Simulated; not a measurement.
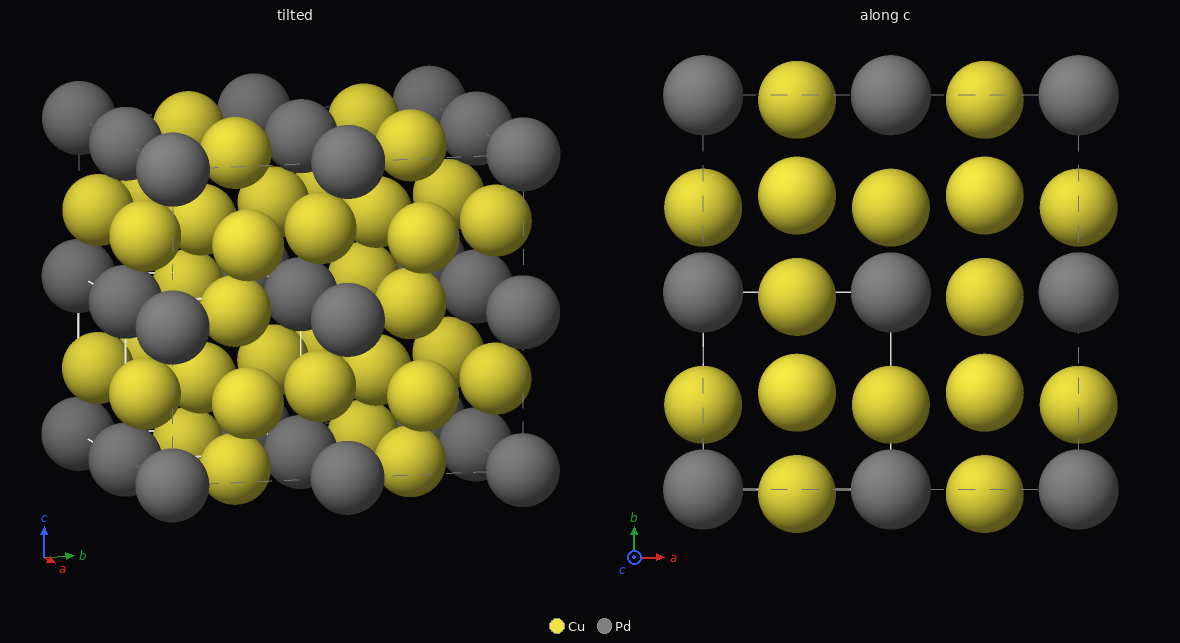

A spheres-only rendering, viewed slightly off an axis and along the c axis. One unit cell is drawn solid; the view covers 2×2×2 cells. Cell: a = 3.594 Å, b = 3.773 Å, c = 3.317 Å, α = 90.00°, β = 89.57°, γ = 90.00°.

Explain the picture.

- Its composition is Cu₃Pd.
- Strictly the space group is P2 (No. 3, within 0.01 Å). It is a distorted form of a primitive cubic structure, space group Pm-3m (No. 221) within 0.60 Å: Cu₃Au (L1₂) type.
- Atoms per cell: 4 (3 Cu, 1 Pd).

Starting structure: a structure as deposited in the Crystallography Open Database. The cell was then strained or its atoms displaced on purpose. A calculation with the program used it as input.

At this level of theory the cell isn't at rest (compressed, at 33 GPa and force components up to 3.1 eV/Å), so its distances can differ from those at equilibrium, the more so the softer the solid.

The PBE single point behind this (4 atoms in its input) took 62 s of wall time on one thread (processor not recorded). The program was a development build.
